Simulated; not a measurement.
# Field-gradient calculation of TiIn26P27 (charge +1) (part 2 of 3)

Continued. System: TiIn26P27 (defect cell, 54 atoms in the cell, total charge +1). Method: DFT, PBE, plane-wave PAW, default files, scalar-relativistic, no spin polarisation; cutoff 420 eV, 2×2×2 k-mesh, Fermi–Dirac smearing of 0.01 eV. The structure derives from an entry of the Crystallography Open Database. It belongs to a series of runs on one base structure; here: Ti on a In site, charge +1, host positions.

**Output, continued**
```
  k-point 0: bands = ["-50.9604", "-27.1834", "-27.1834", "-27.1834", "-7.4312", "-7.4063", "-7.4063", "-7.4063", "-7.3910", "-7.3910", ... 86 levels left out ..., "-7.0789", "-7.0789", "-7.0744", "-7.0744", "-7.0723", "-7.0723", "-7.0723", "-7.0573", "-7.0573", "-7.0573", "-7.0362", "-7.0362", "-7.0362", "-7.0323", "-7.0323", "-7.0300", "-7.0300", "-7.0300", "-7.0174", "-7.0174", "-7.0168", "-7.0168", "-7.0168", "-7.0143", "-7.0143", "-7.0143", "-6.9983", "-6.9830", "-6.9830",
      "-6.9734", "-6.9734", "-6.9734", "-6.9712", "-6.9712", "-6.9712", "-6.9643", "-6.9643", "-6.9588", "-4.5145", "-3.4746", "-3.4746", "-3.4746", "-3.4047", "-3.4018", "-3.4018", "-3.4018", "-3.2819", "-3.0517", "-3.0517", "-3.0517", "-3.0406", "-3.0406", "-2.9285", "-2.4242", "-2.4242", "-2.4242", "-2.3248", "-2.3248", "-2.2908", "-2.2908", "-2.2908", "-2.2616", "-2.2616", "-2.2616", "-2.2030", "1.4469", "1.4469", "1.4469", "1.5270",
      "1.5270", "1.5270", "1.5349", "1.5349", "1.5395", "1.5395", "1.5395", "1.9499", "2.3381", "2.3381", "2.3381", "2.4337", "2.4477", "2.4477", "2.4477", "2.4975", "2.4975", "2.5260", "2.5370", "2.5370", "2.5370", "3.4907", "3.4907", "3.5623", "3.6202", "3.6202", "3.6202", "3.6243", "3.6243", "3.6243", "3.6554", "3.6554", "3.6554", "3.9327", "4.8955", "4.8955", "4.8955", "5.0490", "5.0490", "5.0490",
      "5.0841", "5.0841", "5.0841", "5.1521", "5.1521", "5.1521", "5.2266", "5.2266", "5.2868", "5.2868", "5.2868", "5.3118", "5.3118", "5.3118", "5.3176", "5.3312", "5.3312", "5.3312", "5.8333", "5.8333", "5.8333", "6.0750", "6.0750", "6.1707", "6.1707", "6.1707", "6.2232", "6.2232", "6.2256", "6.2256", "6.2256", "6.2461", "6.2461", "6.2461", "6.8804", "6.8804", "6.8804", "7.3541", "7.3541", "7.7524",
      "8.2261", "8.2261", "8.2261", "8.6616", "8.6676", "8.6676", "8.6676", "8.6989", "8.6989", "8.6989", "8.9020", "9.0629", "9.0629", "9.1949", "9.1968", "9.1968", "9.1968", "9.5962", "9.5962", "9.5962", "9.6081", "9.6081", "9.6081", "9.7405", "9.7405", "9.7889", "9.7889", "9.7889", "9.7903", "9.9314", "9.9314", "9.9314", "10.0962", "10.0962", "10.6796", "11.1419", "11.1419", "11.1419", "11.8193", "11.8193",
      "11.8193", "11.8692", "11.8692", "11.8715", "11.8715", "11.8715", "11.8832", "11.8832", "11.8832", "12.0001", "12.0001"]
  k-point 1: bands = ["-50.9604", "-27.1834", "-27.1834", "-27.1834", "-7.4264", "-7.4147", "-7.4107", "-7.4107", "-7.3993", "-7.3993", ... 86 levels left out ..., "-7.0793", "-7.0793", "-7.0736", "-7.0727", "-7.0727", "-7.0716", "-7.0716", "-7.0562", "-7.0562", "-7.0532", "-7.0374", "-7.0371", "-7.0371", "-7.0319", "-7.0319", "-7.0296", "-7.0264", "-7.0264", "-7.0241", "-7.0241", "-7.0162", "-7.0139", "-7.0134", "-7.0134", "-7.0117", "-7.0117", "-6.9972", "-6.9834", "-6.9834",
      "-6.9734", "-6.9728", "-6.9728", "-6.9718", "-6.9705", "-6.9705", "-6.9638", "-6.9638", "-6.9579", "-4.2204", "-4.1937", "-3.5251", "-3.5251", "-3.4506", "-3.4506", "-3.4482", "-3.3895", "-2.9559", "-2.9511", "-2.9511", "-2.9129", "-2.9129", "-2.8534", "-2.7825", "-2.4400", "-2.4388", "-2.4388", "-2.3909", "-2.3909", "-2.3436", "-2.3352", "-2.3352", "-2.2897", "-2.2725", "-2.2725", "-2.2228", "1.2762", "1.4080", "1.4676", "1.4676",
      "1.4777", "1.4777", "1.5421", "1.5527", "1.5527", "1.5821", "1.5821", "1.5914", "1.8204", "1.8810", "1.8817", "1.8817", "1.9213", "1.9213", "2.5187", "2.9342", "2.9342", "3.0533", "3.0533", "3.0637", "3.6052", "3.8344", "3.8344", "3.9095", "3.9095", "3.9115", "4.0074", "4.1690", "4.1690", "4.1797", "4.2135", "4.2135", "4.2935", "4.4701", "4.5785", "4.5785", "4.6420", "4.6420", "4.7336", "4.7664",
      "4.8381", "4.8381", "4.8800", "4.8831", "4.8833", "4.8833", "4.9131", "4.9228", "4.9228", "4.9570", "4.9897", "4.9897", "5.0672", "5.3541", "5.3541", "5.3650", "5.4865", "5.4865", "5.5088", "5.5088", "5.6131", "5.6415", "5.6781", "5.7196", "5.7196", "5.8761", "5.8761", "5.9081", "5.9081", "5.9624", "5.9706", "5.9914", "5.9914", "6.4957", "6.4957", "6.6945", "6.6945", "7.4321", "7.4321", "7.7685",
      "8.2035", "8.2035", "8.5718", "8.8059", "8.8551", "9.2590", "9.2590", "9.2603", "9.3738", "9.3738", "9.4295", "9.7002", "9.7002", "9.7124", "9.7124", "9.7135", "9.7506", "9.7520", "9.7520", "9.8052", "9.9386", "9.9386", "10.1908", "10.4494", "10.4494", "10.4586", "10.5125", "10.5125", "10.5576", "10.6149", "10.6394", "10.6394", "10.7333", "10.7333", "10.7345", "10.7345", "10.7614", "10.7953", "10.7953", "10.7999",
      "11.2575", "11.2575", "11.2717", "11.3274", "11.3827", "11.3827", "11.4695", "11.5180", "11.5397", "11.5397", "11.6169"]
  k-point 2: bands = ["-50.9604", "-27.1834", "-27.1834", "-27.1834", "-7.4254", "-7.4214", "-7.4096", "-7.4096", "-7.4087", "-7.3991", ... 86 levels left out ..., "-7.0811", "-7.0811", "-7.0763", "-7.0743", "-7.0707", "-7.0707", "-7.0703", "-7.0583", "-7.0528", "-7.0528", "-7.0408", "-7.0348", "-7.0348", "-7.0317", "-7.0317", "-7.0274", "-7.0273", "-7.0264", "-7.0233", "-7.0227", "-7.0205", "-7.0175", "-7.0175", "-7.0104", "-7.0104", "-7.0061", "-6.9969", "-6.9838", "-6.9835",
      "-6.9731", "-6.9726", "-6.9726", "-6.9711", "-6.9711", "-6.9708", "-6.9646", "-6.9629", "-6.9574", "-4.1325", "-4.0782", "-3.7568", "-3.7568", "-3.7448", "-3.6585", "-2.9046", "-2.9046", "-2.8455", "-2.8113", "-2.7676", "-2.7666", "-2.7666", "-2.7590", "-2.7146", "-2.7133", "-2.7133", "-2.6828", "-2.6692", "-2.6692", "-2.6669", "-2.5647", "-2.1632", "-2.1110", "-2.1110", "-2.1092", "-2.1014", "1.2303", "1.3057", "1.3247", "1.3247",
      "1.4576", "1.4948", "1.5090", "1.5090", "1.5208", "1.5347", "1.5348", "1.5348", "1.7870", "2.0487", "2.0533", "2.0533", "2.1144", "2.1144", "2.1151", "2.1180", "2.9263", "3.4897", "3.4897", "3.5986", "3.8697", "4.0997", "4.1083", "4.1460", "4.1460", "4.1636", "4.2228", "4.2424", "4.2424", "4.2537", "4.2629", "4.2629", "4.3082", "4.3222", "4.3222", "4.3406", "4.3610", "4.5125", "4.6674", "4.6674",
      "4.7281", "4.7656", "4.7656", "4.8370", "4.8615", "4.8619", "4.8619", "4.8865", "5.0876", "5.0876", "5.1281", "5.2292", "5.2292", "5.2807", "5.2807", "5.2836", "5.2970", "5.3204", "5.3204", "5.3242", "5.4079", "5.4395", "5.4395", "5.5133", "5.5599", "5.6000", "5.6096", "5.6425", "5.6425", "5.9879", "5.9879", "6.1925", "6.1925", "6.4577", "6.4577", "6.4602", "6.5315", "7.3437", "7.5826", "7.7879",
      "8.1155", "8.1155", "8.8792", "9.3384", "9.5574", "9.5574", "9.5941", "9.5976", "9.6275", "9.6275", "9.6374", "9.6480", "9.6814", "9.6814", "9.7079", "9.7215", "9.8136", "10.0790", "10.2451", "10.2572", "10.2724", "10.3309", "10.3618", "10.3618", "10.4972", "10.5580", "10.5580", "10.5733", "10.5796", "10.6093", "10.6161", "10.6161", "10.6372", "10.6372", "10.7144", "10.7604", "10.7786", "10.7946", "10.8093", "10.8093",
      "10.8395", "10.9595", "10.9595", "11.2666", "11.3773", "11.3773", "11.4062", "11.4077", "11.4159", "11.4159", "11.4608"]
--- Löwdin populations: 54 sites ---
  site symbol       q [e]
     0     Ti     11.0290
     1     In     12.6853
     2     In     12.6853
     3     In     12.6853
     4     In     12.6816
     5     In     12.6853
     6     In     12.6853
     7     In     12.6853
     8     In     12.6739
     9     In     12.6853
    10     In     12.6816
    11     In     12.6853
    12     In     12.6816
    13     In     12.6816
    14     In     12.6806
    15     In     12.6853
    16     In     12.6806
    17     In     12.6806
    18     In     12.6853
    19     In     12.6853
    20     In     12.6739
    21     In     12.6853
    22     In     12.6806
    23     In     12.6806
    24     In     12.6739
    25     In     12.6806
    26     In     12.6739
    27      P      5.3315
    28      P      5.2394
    29      P      5.3315
    30      P      5.2394
    31      P      5.2394
    32      P      5.2503
    33      P      5.3315
    34      P      5.2503
    35      P      5.2503
    36      P      5.2394
    37      P      5.2394
    38      P      5.2503
    39      P      5.2394
    40      P      5.2516
    41      P      5.2516
    42      P      5.2503
    43      P      5.2516
    44      P      5.2503
    45      P      5.3315
    46      P      5.2503
    47      P      5.2503
    48      P      5.2503
    49      P      5.2516
    50      P      5.2503
    51      P      5.2503
    52      P      5.2503
    53      P      5.2531
  spilling = 0.002513 (of n_electrons = 484.000000)
```

**File populations.tsv**
```
# site	symbol	l	j	q
# orbitals = lowdin
# n_electrons = 484.000000
# spilling = 0.002513
0	Ti	0_3S	-	1.939437
0	Ti	0_4S	-	0.603337
0	Ti	1_3P	-	5.988872
0	Ti	2_3D	-	2.497312
1	In	0_5S	-	1.024637
1	In	1_5P	-	1.682058
1	In	2_4D	-	9.978607
2	In	0_5S	-	1.024637
2	In	1_5P	-	1.682058
2	In	2_4D	-	9.978607
3	In	0_5S	-	1.024637
3	In	1_5P	-	1.682058
3	In	2_4D	-	9.978607
4	In	0_5S	-	1.022489
4	In	1_5P	-	1.680204
4	In	2_4D	-	9.978956
5	In	0_5S	-	1.024637
5	In	1_5P	-	1.682058
5	In	2_4D	-	9.978607
6	In	0_5S	-	1.024637
6	In	1_5P	-	1.682058
6	In	2_4D	-	9.978607
7	In	0_5S	-	1.024637
7	In	1_5P	-	1.682058
7	In	2_4D	-	9.978607
8	In	0_5S	-	1.019933
8	In	1_5P	-	1.675083
8	In	2_4D	-	9.978911
9	In	0_5S	-	1.024637
9	In	1_5P	-	1.682058
9	In	2_4D	-	9.978607
10	In	0_5S	-	1.022489
10	In	1_5P	-	1.680204
10	In	2_4D	-	9.978956
11	In	0_5S	-	1.024637
11	In	1_5P	-	1.682058
11	In	2_4D	-	9.978607
12	In	0_5S	-	1.022489
12	In	1_5P	-	1.680204
12	In	2_4D	-	9.978956
13	In	0_5S	-	1.022489
13	In	1_5P	-	1.680204
13	In	2_4D	-	9.978956
14	In	0_5S	-	1.021783
14	In	1_5P	-	1.679814
14	In	2_4D	-	9.979010
15	In	0_5S	-	1.024637
15	In	1_5P	-	1.682058
15	In	2_4D	-	9.978607
16	In	0_5S	-	1.021783
16	In	1_5P	-	1.679814
16	In	2_4D	-	9.979010
17	In	0_5S	-	1.021783
17	In	1_5P	-	1.679814
17	In	2_4D	-	9.979010
18	In	0_5S	-	1.024637
18	In	1_5P	-	1.682058
18	In	2_4D	-	9.978607
19	In	0_5S	-	1.024637
19	In	1_5P	-	1.682058
19	In	2_4D	-	9.978607
20	In	0_5S	-	1.019933
20	In	1_5P	-	1.675083
20	In	2_4D	-	9.978911
21	In	0_5S	-	1.024637
21	In	1_5P	-	1.682058
21	In	2_4D	-	9.978607
22	In	0_5S	-	1.021783
22	In	1_5P	-	1.679814
22	In	2_4D	-	9.979010
23	In	0_5S	-	1.021783
23	In	1_5P	-	1.679814
23	In	2_4D	-	9.979010
24	In	0_5S	-	1.019933
24	In	1_5P	-	1.675083
24	In	2_4D	-	9.978911
25	In	0_5S	-	1.021783
25	In	1_5P	-	1.679814
25	In	2_4D	-	9.979010
26	In	0_5S	-	1.019933
26	In	1_5P	-	1.675083
26	In	2_4D	-	9.978911
27	P	0_3S	-	1.450100
27	P	1_3P	-	3.881439
28	P	0_3S	-	1.406366
28	P	1_3P	-	3.833001
29	P	0_3S	-	1.450100
29	P	1_3P	-	3.881439
30	P	0_3S	-	1.406366
30	P	1_3P	-	3.833001
31	P	0_3S	-	1.406366
31	P	1_3P	-	3.833001
32	P	0_3S	-	1.404810
32	P	1_3P	-	3.845460
33	P	0_3S	-	1.450100
33	P	1_3P	-	3.881439
34	P	0_3S	-	1.404810
34	P	1_3P	-	3.845460
35	P	0_3S	-	1.404810
35	P	1_3P	-	3.845460
36	P	0_3S	-	1.406366
36	P	1_3P	-	3.833001
37	P	0_3S	-	1.406366
37	P	1_3P	-	3.833001
38	P	0_3S	-	1.404810
38	P	1_3P	-	3.845460
39	P	0_3S	-	1.406366
39	P	1_3P	-	3.833001
40	P	0_3S	-	1.403544
40	P	1_3P	-	3.848094
41	P	0_3S	-	1.403544
41	P	1_3P	-	3.848094
42	P	0_3S	-	1.404810
42	P	1_3P	-	3.845460
43	P	0_3S	-	1.403544
43	P	1_3P	-	3.848094
44	P	0_3S	-	1.404810
44	P	1_3P	-	3.845460
45	P	0_3S	-	1.450100
45	P	1_3P	-	3.881439
46	P	0_3S	-	1.404810
46	P	1_3P	-	3.845460
47	P	0_3S	-	1.404810
47	P	1_3P	-	3.845460
48	P	0_3S	-	1.404810
48	P	1_3P	-	3.845460
49	P	0_3S	-	1.403544
49	P	1_3P	-	3.848094
50	P	0_3S	-	1.404810
50	P	1_3P	-	3.845460
51	P	0_3S	-	1.404810
51	P	1_3P	-	3.845460
52	P	0_3S	-	1.404810
52	P	1_3P	-	3.845460
53	P	0_3S	-	1.403858
53	P	1_3P	-	3.849283
```

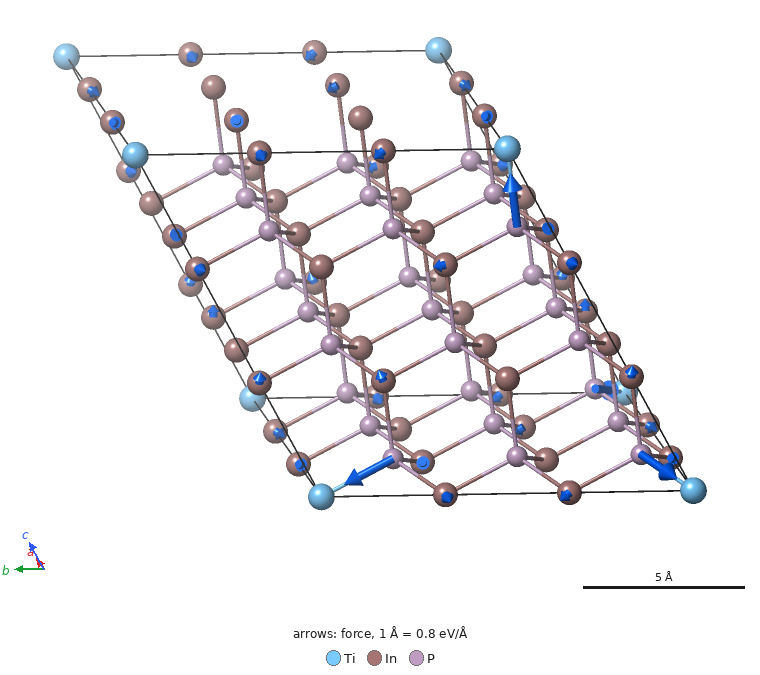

Figure 1. Forces on the atoms as blue arrows (ball-and-stick view of the cell of the calculation, seen at an oblique angle); the smallest are left out. The largest act on P28, P30, P34, P46 (1.40 eV/Å). Atoms are counted from 1 in the order of the input and aren't labelled in the picture. The geometry is not a stationary point of this energy.

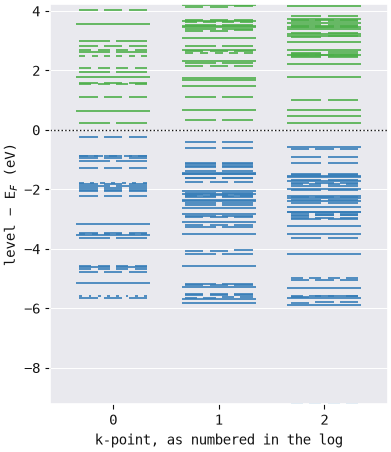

Figure 2. Kohn–Sham levels near the Fermi level (dotted) at the few k-points that the log prints; levels within 0.02 eV of each other stand side by side. Among these points the highest filled and lowest empty levels are 0.46 eV apart, which is the gap on the mesh.

This output came from the following input.

Cost: the run behind this (54 atoms in its input) took 76 s (wall time) on 4 threads of Arm Neoverse V1, with a peak memory of 5.9 GiB. Launch command: `dft run input.yaml --threads 4 --pin off --max-ram 8192MiB --backend cpu --events-out ev --progress --plain --runs-dir out`. The machine was shared, so the time is rough. The program was a development build.
